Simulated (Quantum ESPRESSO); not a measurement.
Run report: AgBr, band-structure run

AgBr (Fm-3m, 2 atoms in the cell), computed with Kohn-Sham DFT of a periodic cell, r2SCAN, SG15 PBE 1.2, no spin polarisation (Quantum ESPRESSO 7.5).

The structure derives from an entry of the Crystallography Open Database.

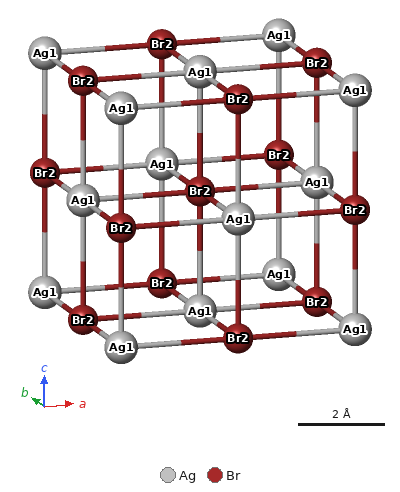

Figure 1. The input geometry (ball-and-stick view of the cell 4 times as large as that of the calculation, set on its symmetry axes, seen slightly off an axis; atoms are numbered from 1 in the order of the input). An atom can appear more than once, as a periodic image. Near neighbours in the periodic cell (some may lie outside the picture): Ag has 6 Br at 2.87 Å; Br has 6 Ag at 2.87 Å.

Input file:
```
&CONTROL
  calculation = 'scf'
  prefix = 'pwscf'
  outdir = './tmp'
  pseudo_dir = './pseudo'
  tprnfor = .true.
  tstress = .true.
  disk_io = 'low'
/
&SYSTEM
  ibrav = 0
  nat = 2
  ntyp = 2
  ecutwfc = 70
  nbnd = 20
  input_dft = 'r2scan'
  occupations = 'smearing'
  smearing = 'fd'
  degauss = 0.00367493
  nosym = .true.
/
&ELECTRONS
  conv_thr = 1d-08
  electron_maxstep = 120
  mixing_beta = 0.5
/
ATOMIC_SPECIES
Ag   107.8682 Ag_ONCV_PBE-1.2.upf
Br    79.9040 Br_ONCV_PBE-1.2.upf
CELL_PARAMETERS angstrom
   0.0000000000    2.8701500000    2.8701500000
   2.8701500000    0.0000000000    2.8701500000
   2.8701500000    2.8701500000    0.0000000000
ATOMIC_POSITIONS crystal
Ag     0.0000000000    0.0000000000    0.0000000000
Br     0.5000000000    0.5000000000    0.5000000000
K_POINTS automatic
6 6 6 0 0 0
```

File bands.in:
```
&CONTROL
  calculation = 'bands'
  prefix = 'pwscf'
  outdir = './tmp'
  pseudo_dir = './pseudo'
  disk_io = 'low'
  verbosity = 'high'
/
&SYSTEM
  ibrav = 0
  nat = 2
  ntyp = 2
  ecutwfc = 70
  nbnd = 20
  input_dft = 'r2scan'
  occupations = 'smearing'
  smearing = 'fd'
  degauss = 0.00367493
  nosym = .true.
/
&ELECTRONS
  conv_thr = 1d-08
  electron_maxstep = 120
  mixing_beta = 0.5
  diago_full_acc = .true.
  startingwfc = 'random'
/
ATOMIC_SPECIES
Ag   107.8682 Ag_ONCV_PBE-1.2.upf
Br    79.9040 Br_ONCV_PBE-1.2.upf
CELL_PARAMETERS angstrom
   0.0000000000    2.8701500000    2.8701500000
   2.8701500000    0.0000000000    2.8701500000
   2.8701500000    2.8701500000    0.0000000000
ATOMIC_POSITIONS crystal
Ag     0.0000000000    0.0000000000    0.0000000000
Br     0.5000000000    0.5000000000    0.5000000000
K_POINTS crystal
60
 0.0000000000  0.0000000000  0.0000000000 1
 0.0625000000  0.0000000000  0.0625000000 1
 0.1250000000  0.0000000000  0.1250000000 1
 0.1875000000  0.0000000000  0.1875000000 1
 0.2500000000  0.0000000000  0.2500000000 1
 0.3125000000  0.0000000000  0.3125000000 1
 0.3750000000  0.0000000000  0.3750000000 1
 0.4375000000  0.0000000000  0.4375000000 1
 0.5000000000  0.0000000000  0.5000000000 1
 0.5000000000  0.0625000000  0.5625000000 1
 0.5000000000  0.1250000000  0.6250000000 1
 0.5000000000  0.1875000000  0.6875000000 1
 0.5000000000  0.2500000000  0.7500000000 1
 0.4375000000  0.3125000000  0.7500000000 1
 0.3750000000  0.3750000000  0.7500000000 1
 0.3375000000  0.3375000000  0.6750000000 1
 0.3000000000  0.3000000000  0.6000000000 1
 0.2625000000  0.2625000000  0.5250000000 1
 0.2250000000  0.2250000000  0.4500000000 1
 0.1875000000  0.1875000000  0.3750000000 1
 0.1500000000  0.1500000000  0.3000000000 1
 0.1125000000  0.1125000000  0.2250000000 1
 0.0750000000  0.0750000000  0.1500000000 1
 0.0375000000  0.0375000000  0.0750000000 1
 0.0000000000  0.0000000000  0.0000000000 1
 0.0625000000  0.0625000000  0.0625000000 1
 0.1250000000  0.1250000000  0.1250000000 1
 0.1875000000  0.1875000000  0.1875000000 1
 0.2500000000  0.2500000000  0.2500000000 1
 0.3125000000  0.3125000000  0.3125000000 1
 0.3750000000  0.3750000000  0.3750000000 1
 0.4375000000  0.4375000000  0.4375000000 1
 0.5000000000  0.5000000000  0.5000000000 1
 0.5250000000  0.4500000000  0.5250000000 1
 0.5500000000  0.4000000000  0.5500000000 1
 0.5750000000  0.3500000000  0.5750000000 1
 0.6000000000  0.3000000000  0.6000000000 1
 0.6250000000  0.2500000000  0.6250000000 1
 0.5833333333  0.2500000000  0.6666666667 1
 0.5416666667  0.2500000000  0.7083333333 1
 0.5000000000  0.2500000000  0.7500000000 1
 0.5000000000  0.2857142857  0.7142857143 1
 0.5000000000  0.3214285714  0.6785714286 1
 0.5000000000  0.3571428571  0.6428571429 1
 0.5000000000  0.3928571429  0.6071428571 1
 0.5000000000  0.4285714286  0.5714285714 1
 0.5000000000  0.4642857143  0.5357142857 1
 0.5000000000  0.5000000000  0.5000000000 1
 0.4821428571  0.4821428571  0.5357142857 1
 0.4642857143  0.4642857143  0.5714285714 1
 0.4464285714  0.4464285714  0.6071428571 1
 0.4285714286  0.4285714286  0.6428571429 1
 0.4107142857  0.4107142857  0.6785714286 1
 0.3928571429  0.3928571429  0.7142857143 1
 0.3750000000  0.3750000000  0.7500000000 1
 0.6250000000  0.2500000000  0.6250000000 1
 0.5937500000  0.1875000000  0.5937500000 1
 0.5625000000  0.1250000000  0.5625000000 1
 0.5312500000  0.0625000000  0.5312500000 1
 0.5000000000  0.0000000000  0.5000000000 1
```

Run on 2 threads of Arm Neoverse V2, 24 GiB of memory available, shared host.

Launched with:
```bash
OMP_NUM_THREADS=1 mpirun -n 2 pw.x -nk 2 -in pw.in > pw.out
OMP_NUM_THREADS=1 mpirun -n 2 pw.x -nk 2 -in bands.in > bands.out
```

The program's output:
```
This program is part of the open-source Quantum ESPRESSO suite
     for quantum simulation of materials; please cite
         "P. Giannozzi et al., J. Phys.:Condens. Matter 21 395502 (2009);
         "P. Giannozzi et al., J. Phys.:Condens. Matter 29 465901 (2017);
         "P. Giannozzi et al., J. Chem. Phys. 152 154105 (2020);
          URL
     in publications or presentations arising from this work. More details at

     IMPORTANT: XC functional enforced from input :
     Exchange-correlation= R2SCAN
                           (   0   0   0   0   0 497 498)
     Any further DFT definition will be discarded
     Please, verify this is what you really want

     K-points division:     npool     =       2
     Subspace diagonalization in iterative solution of the eigenvalue problem:
     a serial algorithm will be used

     G-vector sticks info
     --------------------
     sticks:   dense  smooth     PW     G-vecs:    dense   smooth      PW
     Sum        1135    1135    349                25125    25125    4279

     Using Slab Decomposition

     bravais-lattice index     =            0
     lattice parameter (alat)  =       7.6704  a.u.
     unit-cell volume          =     319.1100 (a.u.)^3
     number of atoms/cell      =            2
     number of atomic types    =            2
     number of electrons       =        26.00
     number of Kohn-Sham states=           20
     kinetic-energy cutoff     =      70.0000  Ry
     charge density cutoff     =     280.0000  Ry
     scf convergence threshold =      1.0E-08
     mixing beta               =       0.5000
     number of iterations used =            8  plain     mixing
     Exchange-correlation= R2SCAN
                           (   0   0   0   0   0 497 498)

     celldm(1)=   7.670408  celldm(2)=   0.000000  celldm(3)=   0.000000
     celldm(4)=   0.000000  celldm(5)=   0.000000  celldm(6)=   0.000000

     crystal axes: (cart. coord. in units of alat)
               a(1) = (   0.000000   0.707107   0.707107 )
               a(2) = (   0.707107   0.000000   0.707107 )
               a(3) = (   0.707107   0.707107   0.000000 )

     reciprocal axes: (cart. coord. in units 2 pi/alat)
               b(1) = ( -0.707107  0.707107  0.707107 )
               b(2) = (  0.707107 -0.707107  0.707107 )
               b(3) = (  0.707107  0.707107 -0.707107 )

     PseudoPot. # 1 for Ag read from file:
     Ag_ONCV_PBE-1.2.upf
     Pseudo is Norm-conserving, Zval = 19.0
     Generated using ONCVPSP code by D. R. Hamann
     Using radial grid of  602 points,  6 beta functions with:
                l(1) =   0
                l(2) =   0
                l(3) =   1
                l(4) =   1
                l(5) =   2
                l(6) =   2

     PseudoPot. # 2 for Br read from file:
     Br_ONCV_PBE-1.2.upf
     Pseudo is Norm-conserving, Zval =  7.0
     Generated using ONCVPSP code by D. R. Hamann
     Using radial grid of  602 points,  6 beta functions with:
                l(1) =   0
                l(2) =   0
                l(3) =   1
                l(4) =   1
                l(5) =   2
                l(6) =   2

     atomic species   valence    mass     pseudopotential
     Ag               19.00   107.86820     Ag( 1.00)
     Br                7.00    79.90400     Br( 1.00)

     No symmetry found

   Cartesian axes

     site n.     atom                  positions (alat units)
         1        Ag     tau(   1) = (   0.0000000   0.0000000   0.0000000  )
         2        Br     tau(   2) = (   0.7071068   0.7071068   0.7071068  )

     number of k points=   112  Fermi-Dirac smearing, width (Ry)=  0.0037

     Number of k-points >= 100: set verbosity='high' to print them.

     Dense  grid:    25125 G-vectors     FFT dimensions: (  45,  45,  45)

     WARNING: libxc functional with ID  497 depends
      on external parameters: check the user_guide of
      QE if you need to modify them or to check their
      default values.

     WARNING: libxc functional with ID  498 depends
      on external parameters: check the user_guide of
      QE if you need to modify them or to check their
      default values.

     Initial potential from superposition of free atoms

     starting charge      25.9511, renormalised to      26.0000
     Starting wfcs are random

     Self-consistent Calculation

     iteration #  1     ecut=    70.00 Ry     beta= 0.50
     Davidson diagonalization with overlap
     ethr =  1.00E-02,  avg # of iterations =  9.7

     total energy              =    -314.60594584 Ry
     estimated scf accuracy    <      22.38084744 Ry

     iteration #  2     ecut=    70.00 Ry     beta= 0.50
     Davidson diagonalization with overlap
     ethr =  1.00E-02,  avg # of iterations =  1.0

     total energy              =    -314.70904833 Ry
     estimated scf accuracy    <       5.96752380 Ry

     iteration #  3     ecut=    70.00 Ry     beta= 0.50
     Davidson diagonalization with overlap
     ethr =  1.00E-02,  avg # of iterations =  1.0

     total energy              =    -314.71931790 Ry
     estimated scf accuracy    <       0.00574004 Ry

     iteration #  4     ecut=    70.00 Ry     beta= 0.50
     Davidson diagonalization with overlap
     c_bands:  1 eigenvalues not converged
     c_bands:  1 eigenvalues not converged
     ethr =  2.21E-05,  avg # of iterations =  8.5

     total energy              =    -314.72615086 Ry
     estimated scf accuracy    <       0.01563896 Ry

     iteration #  5     ecut=    70.00 Ry     beta= 0.50
     Davidson diagonalization with overlap
     ethr =  2.21E-05,  avg # of iterations =  1.0

     total energy              =    -314.72597130 Ry
     estimated scf accuracy    <       0.02684681 Ry

     iteration #  6     ecut=    70.00 Ry     beta= 0.50
     Davidson diagonalization with overlap
     ethr =  2.21E-05,  avg # of iterations =  1.0

     total energy              =    -314.72605627 Ry
     estimated scf accuracy    <       0.00008037 Ry

     iteration #  7     ecut=    70.00 Ry     beta= 0.50
     Davidson diagonalization with overlap
     ethr =  3.09E-07,  avg # of iterations =  5.0

     total energy              =    -314.72607023 Ry
     estimated scf accuracy    <       0.00001096 Ry

     iteration #  8     ecut=    70.00 Ry     beta= 0.50
     Davidson diagonalization with overlap
     ethr =  4.21E-08,  avg # of iterations =  2.9

     total energy              =    -314.72607172 Ry
     estimated scf accuracy    <       0.00000683 Ry

     iteration #  9     ecut=    70.00 Ry     beta= 0.50
     Davidson diagonalization with overlap
     ethr =  2.63E-08,  avg # of iterations =  1.0

     total energy              =    -314.72607187 Ry
     estimated scf accuracy    <       0.00000119 Ry

     iteration # 10     ecut=    70.00 Ry     beta= 0.50
     Davidson diagonalization with overlap
     ethr =  4.59E-09,  avg # of iterations =  3.3

     total energy              =    -314.72607196 Ry
     estimated scf accuracy    <       0.00000011 Ry

     iteration # 11     ecut=    70.00 Ry     beta= 0.50
     Davidson diagonalization with overlap
     ethr =  4.39E-10,  avg # of iterations =  2.8

     total energy              =    -314.72607197 Ry
     estimated scf accuracy    <       0.00000002 Ry

     iteration # 12     ecut=    70.00 Ry     beta= 0.50
     Davidson diagonalization with overlap
     ethr =  8.58E-11,  avg # of iterations =  2.9

     total energy              =    -314.72607197 Ry
     estimated scf accuracy    <       0.00000003 Ry

     iteration # 13     ecut=    70.00 Ry     beta= 0.50
     Davidson diagonalization with overlap
     ethr =  8.58E-11,  avg # of iterations =  1.0

     End of self-consistent calculation

     Number of k-points >= 100: set verbosity='high' to print the bands.

     the Fermi energy is     8.7200 ev

!    total energy              =    -314.72607197 Ry
     estimated scf accuracy    <          9.4E-10 Ry
     smearing contrib. (-TS)   =      -0.00000002 Ry
     internal energy E=F+TS    =    -314.72607195 Ry

     The total energy is F=E-TS. E is the sum of the following terms:
     one-electron contribution =    -180.65860626 Ry
     hartree contribution      =      98.50164591 Ry
     xc contribution           =     -32.55588994 Ry
     ewald contribution        =    -200.01322165 Ry

     convergence has been achieved in  13 iterations

     Forces acting on atoms (cartesian axes, Ry/au):

     atom    1 type  1   force =    -0.00000057   -0.00000033   -0.00000007
     atom    2 type  2   force =     0.00000057    0.00000033    0.00000007

     Total force =     0.000001     Total SCF correction =     0.000002
     SCF correction compared to forces is large: reduce conv_thr to get better values

     Computing stress (Cartesian axis) and pressure

          total   stress  (Ry/bohr**3)                   (kbar)     P=       11.06
   0.00007517   0.00000000  -0.00000000           11.06        0.00       -0.00
   0.00000000   0.00007517  -0.00000000            0.00       11.06       -0.00
  -0.00000000  -0.00000000   0.00007517           -0.00       -0.00       11.06

=------------------------------------------------------------------------------=
   JOB DONE.
=------------------------------------------------------------------------------=
```

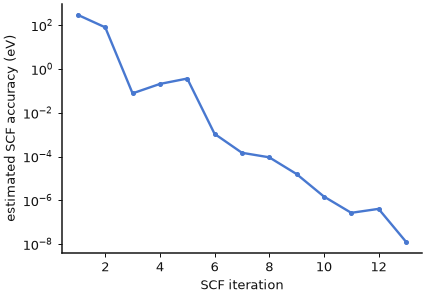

Figure 2. Convergence of the self-consistent field: estimated SCF accuracy against the iteration. The field takes 13 iterations in all.

Summary:

- outcome: converged
- space group (tolerance 0.01 Å): Fm-3m (225)
- electrons treated: 26
- free energy: −4282.0664 eV
- Fermi energy: 8.720 eV
- gap on the k-point mesh: 1.18 eV
- gap on the band path: 1.18 eV
- pressure: 1.11 GPa
- largest force (length of the vector): under 0.001 eV/Å
- wall time: 7.4 min (CPU time 15 min)
- peak memory: 0.28 GiB

Remarks:

Further notes kept with the run: potentials made for another functional. Notes on the run: SCF correction compared to forces is large. Points of doubt noted for this run: potentials made for another functional.
